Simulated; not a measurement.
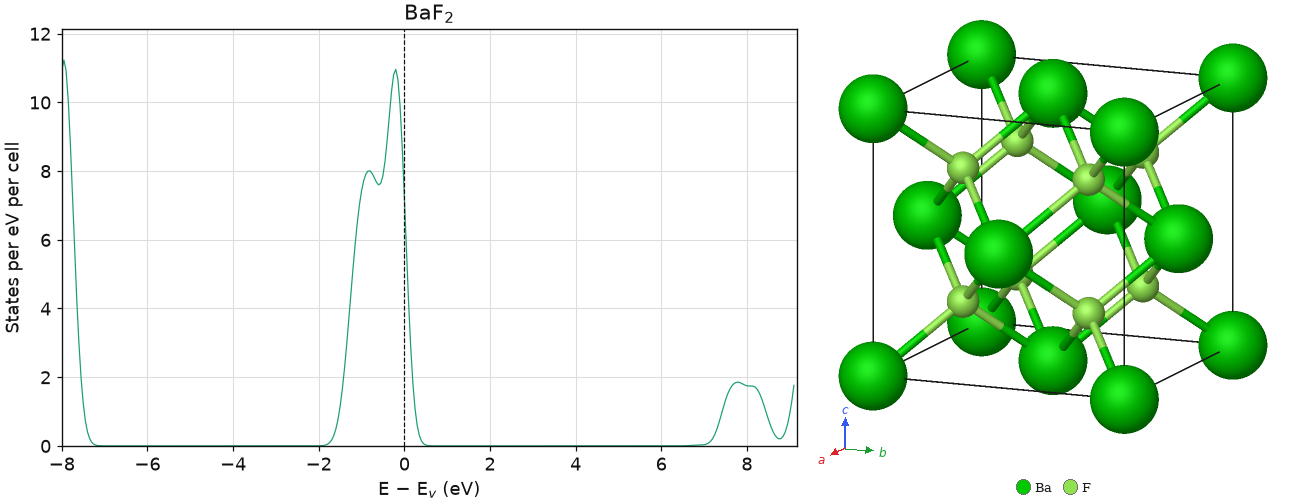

Density of states, beside the structure. Energies are counted from the top of the valence band. The curve is built from the levels of the k mesh with Gaussians 0.4 eV wide, which also blur the band edges.

Calculation on BaF$_{2}$, space group Fm-3m, 3 atoms in the cell.

Computed with an electronic-structure code: DFT, PBE, plane waves, PAW, no spin polarisation, 6×6×6 k mesh.

### Metal or insulator, going by the density of states?

There is a gap; over the k points computed it is 6.86 eV (indirect; the smallest direct gap is 6.94 eV).

### How wide is the upper valence band?

The upper group of valence states starts about 1.5 eV under the valence-band top, with a gap beneath it; it holds about 12 electrons a cell.

### Where is the tallest peak of the filled states in the window?

Within the window shown, the tallest peak of the filled states lies 0.2 eV under the valence-band top, at about 11 states per eV and cell.

Timing: the PBE single point behind this (3 atoms in its input) took 1.1 s of wall time on 4 threads of Arm Neoverse N1. Command: `dft run input.yaml --threads 4 --pin off --max-ram 3686MiB --backend cpu --events-out ev --progress --plain --runs-dir out`. The host was shared, and the program was a development build.
